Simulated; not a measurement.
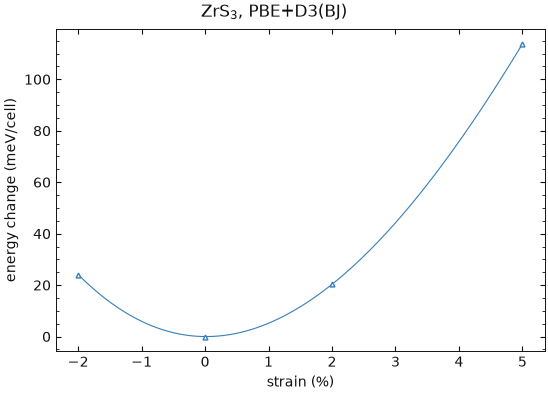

Calculation: a free-standing sheet under strain in its plane, atoms relaxed at each strain, energy counts from the given unstrained cell, the sheet is isolated along c, plane waves with PAW datasets, Γ-centred k mesh. Level: PBE with D3(BJ), no spin polarisation.

wave cutoff 420 eV; k mesh 8×6×1; occupations Gaussian; smearing width 0.02 eV; boundary isolated; strain kind along y.

Starting cell:
```
CELL_PARAMETERS angstrom
3.61040 0.00000 0.00000
0.00000 5.10080 0.00000
0.00000 0.00000 37.86290
ATOMIC_POSITIONS crystal
S 0.25000 0.63265 0.42206
S 0.25000 0.22357 0.42211
Zr 0.75000 0.42833 0.46352
S 0.75000 0.92834 0.48702
S 0.25000 0.42841 0.51298
Zr 0.25000 0.92842 0.53648
S 0.75000 0.13318 0.57789
S 0.75000 0.72410 0.57794
```

Caption: Energy change against strain for ZrS₃ (a slab or sheet, periodic in two directions).

The energy rises on both sides of the starting structure, which is therefore the lowest of these points. The energy change is 24 meV/cell at strain −2 % and 114 meV/cell at 5 %; the lowest computed point is at strain 0 % (0 meV/cell).

Input of one of the runs behind the figure:
```
crystal:
  lattice:
    - [3.6103769529, 0.0, 0.0]
    - [0.0, 5.2028471148, 0.0]
    - [0.0, 0.0, 37.8628839904]
  atoms:
    - { symbol: S, position: [0.25, 0.6326481805, 0.4220561947] }
    - { symbol: S, position: [0.25, 0.223573058, 0.4221135744] }
    - { symbol: Zr, position: [0.75, 0.4283282083, 0.463519335] }
    - { symbol: S, position: [0.75, 0.9283398397, 0.487023725] }
    - { symbol: S, position: [0.25, 0.4284088863, 0.512976275] }
    - { symbol: Zr, position: [0.25, 0.9284205177, 0.536480665] }
    - { symbol: S, position: [0.75, 0.133175668, 0.5778864256] }
    - { symbol: S, position: [0.75, 0.7241005455, 0.5779438053] }
  periodic: [true, true, false]
basis:
  ecutwfc: 420
kpoints:
  mp_grid: { grid: [8, 6, 1] }
  band_path:
    path:
      - [0, 0, 0]
      - [0.5, 0, 0]
      - [0.5, 0.5, 0]
      - [0, 0.5, 0]
      - [0, 0, 0]
      - [0.5, 0.5, 0]
    npoints: 8
hamiltonian:
  xc: pbe
  dispersion: d3bj
scf:
  occupations: { method: gaussian, width: 0.02 }
output:
  forces: true
  stress: true
  eigenvalues: true
relax:
  adjacent_minimum: "off"
  f_tol: 0.01
  max_steps: 40
```

Run as:
```bash
dft run input.yaml --threads 2 --pin off --max-ram 5120MiB --backend cpu --events-out ev --progress --plain --runs-dir out
```

Wall times with 8 atoms in the input: PBE+D3(BJ) cell relaxation, 1.7 min on 2 threads of Intel Xeon 6975P-C (Granite Rapids); PBE+D3(BJ) relaxation (3 runs), 3.4 to 4.3 min each on 2 threads of Arm Neoverse N1. Each time covers all that its run computed. The hosts were shared with other jobs. The program was a development build.
